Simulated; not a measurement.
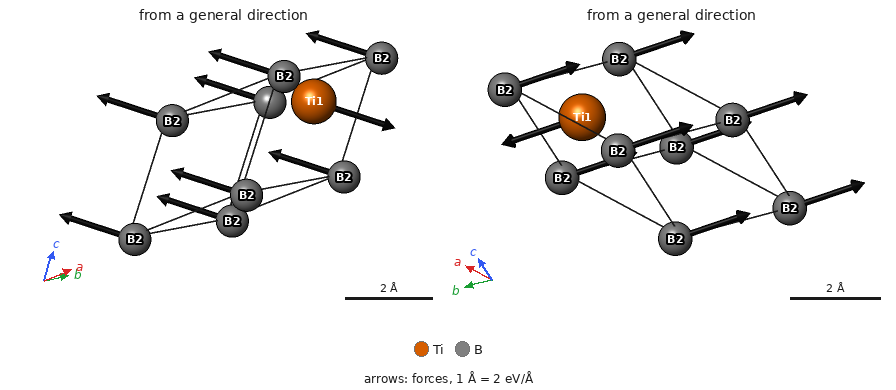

The figure gives a spheres-only picture of the atoms, viewed from two general directions. The edges of the simulation cell are marked. The arrows are the computed forces on the atoms.

System: TiB. Results below were computed with DFT PBE, scalar-relativistic, plane waves, PAW; the settings were a 420 eV plane-wave basis, the zone sampled with 16×16×16 points, Gaussian smearing of 0.1 eV, no spin polarisation.

### Is this an equilibrium geometry?

No. The atoms still feel forces of up to about 3 eV/Å, far above a usual threshold of 0.01 to 0.03 eV/Å.

### Identify the atom with the maximum force.

Ti1 and B2, about 3 eV/Å.

The initial geometry was a structure as deposited in the Crystallography Open Database. The cell was then strained or its atoms displaced on purpose. A calculation with the program used it as input.

Cost: the PBE single point behind this (2 atoms in its input) took 9.9 s of wall time on one thread (processor not recorded). The command was `dft run input.yaml --threads 1 --pin off --max-ram 1331MiB --backend cpu --events-out ev --progress --plain --runs-dir out`. The program was a development build.
